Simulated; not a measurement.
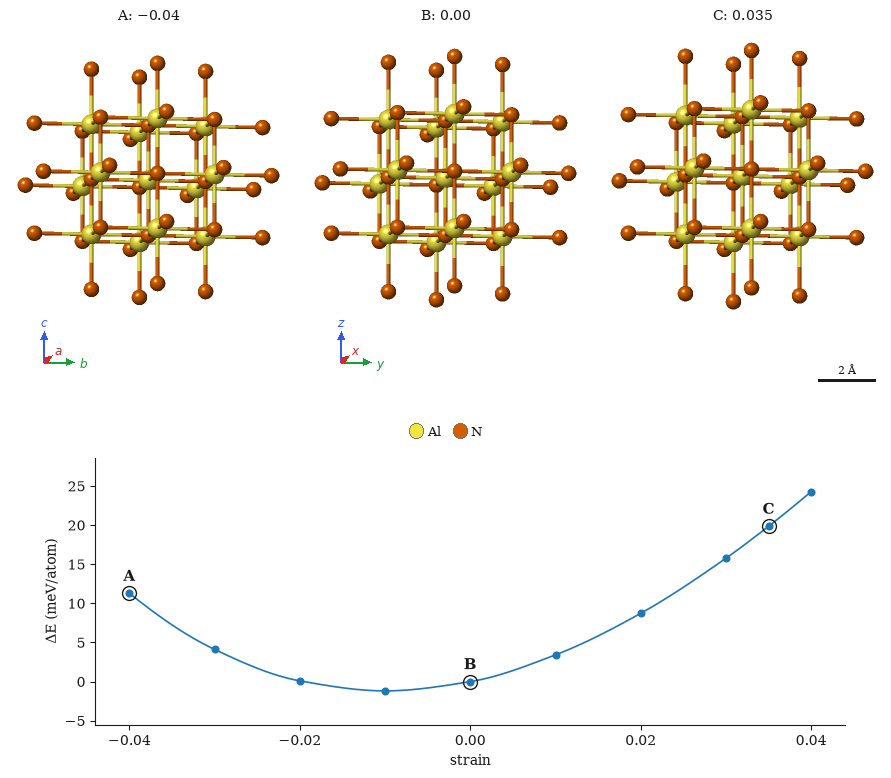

A scan of crystalline AlN (Fm-3m): the cell is strained along z alone, with the atoms kept at their fractional coordinates. x, y and z are the Cartesian axes of the input. The lettered frames are marked on the plot. The picture is a ball-and-stick view of the conventional cell (4 times the calculation's cell), seen along the a axis, with a slight tilt. Lengths and directions refer to the drawn axes.

Method: DFT PBEsol, scalar-relativistic, plane waves, PAW. Settings: plane-wave cutoff 420 eV; k-point mesh 10 × 10 × 10; occupations gaussian; smearing width 0.05 eV; no spin polarisation. Energies (free energies at the smearing named) are counted from the cell as listed in its source, which wasn't relaxed.

Describe the profile.

Answer. The lowest computed point lies at the strain −0.01 (−1.2 meV/atom). At the ends of the scan the energy is 11.3 meV/atom (−0.04) and 24.3 meV/atom (0.04). The unrelaxed reference is under a pressure of −4.5 GPa, which tilts the curve. The distortion takes the space group from Fm-3m to I4/mmm. At the strain −0.04 the cell of the drawing goes c 4.069 → 3.906 Å.

The computed points:

| strain | ΔE (meV/atom) |
| --- | --- |
| −0.040 | 11.3 |
| −0.030 | 4.1 |
| −0.020 | 0.1 |
| −0.010 | −1.2 |
| 0.000 | 0.0 |
| 0.010 | 3.4 |
| 0.020 | 8.7 |
| 0.030 | 15.8 |
| 0.035 | 19.9 |
| 0.040 | 24.3 |

Time and hardware: 10 of the runs behind this (PBEsol single point; inputs of 2 atoms) took 0.99 to 1.6 s of wall time each (median 1.3 s), on one thread of Intel Xeon Platinum 8259CL (Skylake/Cascade Lake). Launch command: `dft run input.yaml --threads 1 --pin off --max-ram 2560MiB --backend cpu --events-out ev --progress --plain --runs-dir out`. The hosts were shared, so the times are rough. The program was a development build.
